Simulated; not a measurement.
# Single-point calculation, with input and output: Mo

The run: single-point calculation of Mo (I4/mmm, 1 atom in the cell). Method and program: DFT, r2SCAN, plane waves, PAW, no spin polarisation.

The structure derives from an entry of the Crystallography Open Database. Figures and captions count atoms from 1; the log counts them from 0 in places.

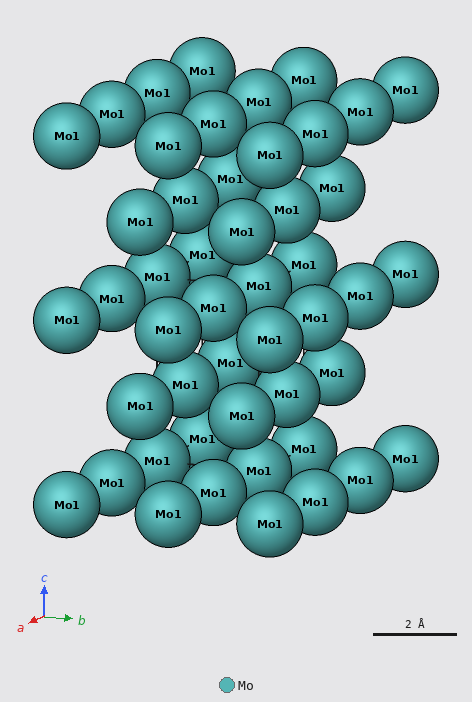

Fig. 1: The structure (spheres-only view of the cell 2 times as large as that of the calculation, set on its symmetry axes, repeated 3 × 2 × 2, seen slightly off an axis; atoms are numbered from 1 in the order of the input).

## Input file
```yaml
crystal:
  lattice:
    - [0.0, 1.8961875982, 2.2754251178]
    - [1.8961875982, 0.0, 2.2754251178]
    - [1.8961875982, 1.8961875982, 0.0]
  atoms:
    - { symbol: Mo, position: [0.0, 0.0, 0.0] }
basis:
  ecutwfc: 500
  precision: f64
kpoints:
  mp_grid: { grid: [22, 22, 22] }
hamiltonian:
  xc: r2scan
scf:
  occupations: { method: gaussian, width: 0.15 }
  eigensolver: { kind: davidson }
output:
  forces: true
  eigenvalues: true
  stress: true
```

Run on 1 thread of an x86-64 CPU, shared host.

Run as:
```bash
dft run input.yaml --threads 1 --pin off --max-ram 1228MiB --backend cpu --events-out ev --progress --plain --runs-dir out
```

## Output
```
Engine: dft, x86_64-unknown-linux-gnu
Pseudopotentials: kind: paw
Pseudopotential: Mo, paw, valence charge 14, recommended cutoff 500 eV (meta_gga), Mo.paw
Functional definition: r2SCAN
  parameter k0 = 0.174
  parameter k1 = 0.065
  parameter a1 = 4.9479
  exchange = r2scan_x(k0 = k0, k1 = k1, a1 = a1)
  correlation = r2scan_c
Crystal: 1 atoms, lattice volume = 16.363 Å³
Basis set: ecut = 500 eV, 413 PW (Γ), exchange–correlation on 96×96×80 points (64 copies of the dense FFT grid, shifted against one another)
Bands: 11, of which v1, the nominal top of the filled ones, is band 7 counted from 1 (6 counted from 0)
Symmetry: 16 space group operations
Space group: I4/mmm (ITA 139), of the structure as read, at distance tolerance 2.5e-5 Å
k-points: 834 of 10648
Non-local potential: Mo, projectors of the file, l = 0: 3, l = 1: 2, l = 2: 2, l = 3: 1
PAW form: soft (Blöchl's): semilocal exchange-correlation on the pseudo side does not see the compensation charge
PAW frozen core: Mo, regenerated for the run's functional (the file was generated under x = pbe(κ = 0.804, μ = 0.2195149727645171), c = pbe(β = 0.06672455060314922))
PAW one-centre angular grid: Mo, 590 points (default); XC on 160 Gauss nodes
Initial density: superposition of atomic densities (neutral atoms: chi_scale 0, normalization atom), corrected by the library's trained network
Initial wavefunctions: pseudopotential atomic-orbital guess
Functional: x = r2scan, c = r2scan; τ floored in thin density (d = 2e-4 eV/Å³)
SCF iter   1: F=—  HF=-4967.225648 eV  |F-HF|=—  |Δ(HF+E_count)|=         —  Δρ=1.29e-2  dr2=1.53e-2  dr2_τ=1.84e-2  ethr=1.77e-3  ⟨swp⟩=6.7  Hψ=36582  notcnv=0
preconditioner: auto → none  [metal: Δε(μ)=0.007 eV  Ē_g=8.246 eV  σ=0.150 eV  W_gap=0.03  n_scr=0 (ndim 8)  ℏωp=22.5 eV  f_vac=0.000  D(μ)=0.93/eV (n_scr^D=10)]
iter 2 solved again at ethr=9.45e-6 eV; its pass at ethr=1.10e-4 eV (dr2=1.32e-3 eV) is discarded
SCF iter   2: F=—  HF=-4967.225447 eV  |F-HF|=—  |Δ(HF+E_count)|=   2.01e-4  Δρ=5.38e-3  dr2=1.32e-3  dr2_τ=4.18e-4  ethr=9.45e-6  ⟨swp⟩=2.0  Hψ=32670  notcnv=0  defer=1
SCF iter   3: F=—  HF=-4967.225963 eV  |F-HF|=—  |Δ(HF+E_count)|=   5.15e-4  Δρ=1.95e-3  dr2=1.61e-4  dr2_τ=1.78e-5  ethr=9.40e-6  ⟨swp⟩=2.0  Hψ=15217  notcnv=0  defer=1
SCF iter   4: F=—  HF=-4967.226081 eV  |F-HF|=—  |Δ(HF+E_count)|=   1.18e-4  Δρ=2.24e-4  dr2=2.42e-6  dr2_τ=7.68e-7  ethr=1.15e-6  ⟨swp⟩=2.9  Hψ=16078  notcnv=0
iter 5 did not close the SCF: its close was put off for the readings that it lacked (scf_convergence_deferred on its scf_iter line)
SCF iter   5: F=-4967.226083 eV  HF=-4967.226083 eV  |F-HF|=2.60e-8  |Δ(HF+E_count)|=   2.39e-6  Δρ=3.29e-5  dr2=7.69e-8  dr2_τ=8.50e-9  ethr=1.73e-8  ⟨swp⟩=3.0  Hψ=19057  notcnv=0
SCF iter   6: F=-4967.226083 eV  HF=-4967.226083 eV  |F-HF|=2.36e-11  |Δ(HF+E_count)|=   3.70e-8  Δρ=3.31e-6  dr2=5.67e-10  dr2_τ=4.10e-10  ethr=5.49e-10  ⟨swp⟩=3.0  Hψ=17312  notcnv=0
the search or the solves at the SCF's close seem to have found levels that the self-consistency loop had missed (the run counts 5). By its estimate they hold under 1e-12 electrons; where the run keeps them, the occupations were computed again with them
SCF 1 converged in 6 iterations: F = -4967.226083 eV  dr2 = 5.67e-10
  Residual-converged pass: ⟨swp⟩=3.0  Hψ=18601  notcnv=0  max |occ|·‖R‖ = 6.7e-6 eV (tolerance 6.7e-6 eV)  dr2=5.93e-10  dr2_τ=4.29e-10  dr2_onsite=8.41e-11  max |Δocc| = 3.8e-7
  greatest PAW one-centre occupation: 0.997 electrons in one spin orbital (limit 2), on the Mo atom at site 0 (counted from 0), in its partial waves of l = 0
SCF converged after 6 iterations
Free energy (F): -4967.226083 eV
Harris-Foulkes:  -4967.226083 eV  (|F-HF|=2.36e-11)
Internal energy: -4967.215446 eV  (E = F + TS)
E sigma→0 (E₀):  -4967.220765 eV
Entropy (-TS):   -0.010637 eV (-10.637 meV/atom)
Fermi energy:    19.914614 eV
--- Per-component energies (eV) ---
  E_band       = -81.495125
  E_kinetic    = 438.687895
  E_local      = -819.348790  (includes V_loc(G=0)·N_el)
  E_nonlocal   = 142.451824
  E_hartree    = 269.799043
  E_xc         = -177.915532
  E_vxc        = -255.414278  (∫ρ·V_xc dr)
  E_paw        = -3217.148480  (= ΣΔE_a)
  E_vpaw       = -144.418979  (= ΣTr[D̂ρ^β])
  E_aug_tail   = 0.000003  (compensation charges beyond the density's cutoff)
  E_vtau       = 16.948929  (kinetic-family band-sum trace: ∫τ·v_τ [+ j·A + Jᵃ·Aᵃ] dr)
  E_ewald      = -1603.520206
  E_core_change = -0.221204  (= ΣΔE_core)
  E_smearing   = -0.010637  (= −TS)
  E_closure    = 0.000000  (closes the sum)
  Σ components = -4967.226083   (vs F -4967.226083, Δ=0.00e0)
--- Forces (eV/Å), atoms counted from 1 ---
  atom   1  Mo    -0.00000000     0.00000000     0.00000000
  max |Σ_I F_I| component: 2.47e-32 eV/Å
--- Stress (GPa, compression-positive) ---
       -9.345030       0.000000       0.000000
        0.000000      -9.345030       0.000000
        0.000000       0.000000      -0.255520
  P = ⅓ Tr σ = -6.3152 GPa (-63.152 kbar)
--- Band table (eV; the first three rows and the last of 834) ---
  k-point 0: bands = ["-43.2365", "-15.9486", "-15.7036", "-15.7036", "12.4926", "17.2480", "19.6541", "19.8819", "19.8819", "23.1237", "33.5081"]
  k-point 1: bands = ["-43.2316", "-15.9570", "-15.7315", "-15.7039", "12.5807", "17.2851", "19.6447", "19.8209", "19.9191", "23.0634", "33.6694"]
  k-point 2: bands = ["-43.2174", "-15.9858", "-15.8079", "-15.7047", "12.8368", "17.3869", "19.4594", "19.8320", "20.0261", "22.8958", "34.0995"]
  k-point 833: bands = ["-43.0475", "-16.9917", "-15.9398", "-15.9398", "14.5864", "15.1929", "21.2353", "23.9757", "23.9757", "24.0345", "31.2049"]
```

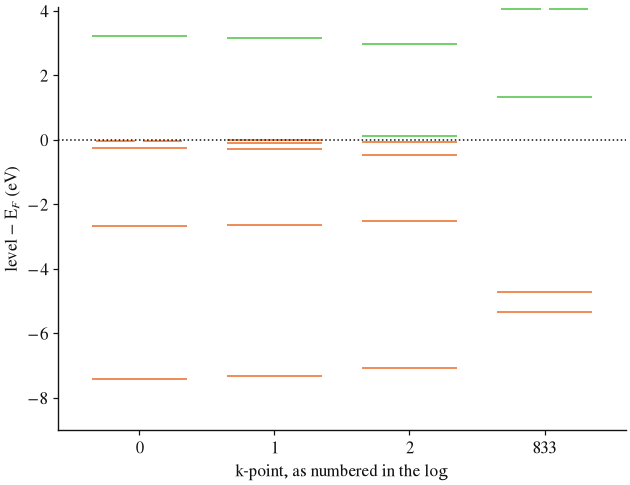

Fig. 2: Kohn–Sham levels near the Fermi level (dotted) at the few k-points that the log prints; levels within 0.02 eV of each other stand side by side. The system is metallic on the full mesh.

## Summary

```json
{"quantity": "outcome", "value": "converged"}
{"quantity": "space group (tolerance 0.01 Å)", "value": "I4/mmm (139)"}
{"quantity": "electrons treated", "value": "14"}
{"quantity": "free energy", "value": "−4967.2261 eV"}
{"quantity": "Fermi energy", "value": "19.915 eV"}
{"quantity": "gap on the k-point mesh", "value": "none (metallic)"}
{"quantity": "pressure", "value": "−6.32 GPa"}
{"quantity": "largest force (length of the vector)", "value": "under 0.001 eV/Å"}
{"quantity": "wall time", "value": "11 s"}
{"quantity": "peak memory", "value": "0.56 GiB"}
```

## Remarks

Settings chosen away from the usual ones: scf.eigensolver.kind set to davidson; basis.precision set to f64.
